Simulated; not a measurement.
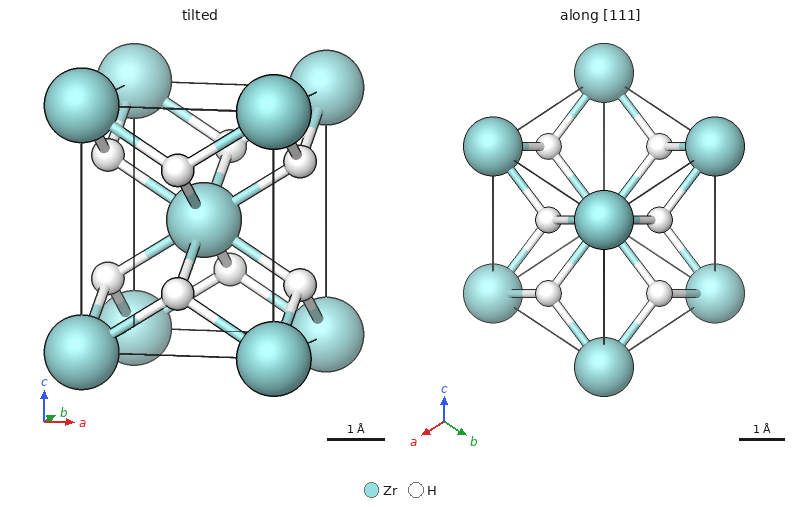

An orthographic ball-and-stick view of the structure, slightly off an axis and along [111]. One conventional unit cell is outlined, and atoms on its boundary appear in each equivalent place. Cell: a = 3.535 Å, b = 3.535 Å, c = 4.417 Å, α = 90.00°, β = 90.00°, γ = 90.00°.

In words:

Formula: ZrH2. The structure has I4/mmm (No. 139) symmetry and a body-centred tetragonal lattice. Atoms per cell: 6 (2 Zr, 4 H). About every Zr there are eight H in a distorted cubic arrangement at about 2.1 Å. H is linked to four Zr in a distorted tetrahedral arrangement at about 2.1 Å. Not all metal-metal contacts are counted. The bonds build a three-dimensional framework.

Provenance: a structure as deposited in the Crystallography Open Database. Earlier steps of the study may have refined or changed the cell and positions. The program was used for an electronic-structure calculation on it.

Cost: the r2SCAN single point behind this (3 atoms in its input) took 47 s of wall time on one thread (processor not recorded). The program was a development build.
